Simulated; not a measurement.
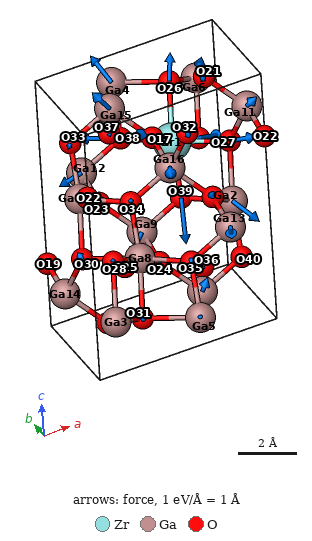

Starting geometry of a defect cell of composition ZrGa$_{15}$O$_{24}$ with the computed forces as blue arrows. Style: ball-and-stick. Shown: the cell of the calculation, slightly off an axis.

Level of theory: DFT PBE, scalar-relativistic, plane waves, PAW. Settings: plane-wave cutoff 420 eV; k-point mesh 2 × 2 × 2; occupations gaussian; smearing width 0.02 eV; mesh shifted by (0.5, 0.5, 0.5); collinear spin; atoms relaxed in a fixed cell; force threshold 0.03 eV/Å; at most 40 steps.

> Is this structure relaxed? If not, where do the atoms go?

It isn't relaxed: the largest force vector, on O atoms, is 1.67 eV/Å. The final displacements follow the starting forces only in part (cosine between the two patterns 0.78). An O atom moves most: 0.12 Å roughly along [−1 1 0]. By element the largest moves are O 0.12 Å, Zr 0.09 Å, Ga 0.09 Å. The cell doesn't change. Some distances before and after: O–Zr 2.042 → 2.142 Å, O–Zr 2.108 → 2.196 Å, O–Zr 1.971 → 2.053 Å, Ga–O 2.108 → 2.040 Å. Bond angles that change, for instance: Ga–O–Ga 123.8° → 130.0°, Ga–O–Ga 123.8° → 128.9°, O–Zr–O 169.7° → 165.0°. Over 4 geometry steps the energy falls by 0.658 eV per cell of the calculation. The largest force component goes from 1.6 to 0.014 eV/Å. The program noted that the starting moments weren't kept.

Limits of the set-up: the k-point mesh may be coarse for a cell with partly filled bands; the periodic images lie only 7.6 Å apart, so the values are limited by the cell's size.

The PBE relaxation behind this (40 atoms in its input) needed 84 s of wall time on 8 threads of Intel Xeon Platinum 8259CL (Skylake/Cascade Lake), with a peak memory of 3.7 GiB. Launch command: `dft run input.yaml --threads 8 --pin off --max-ram 16384MiB --backend cpu --events-out ev --progress --plain --runs-dir out`. The host was shared, and the program was a development build.
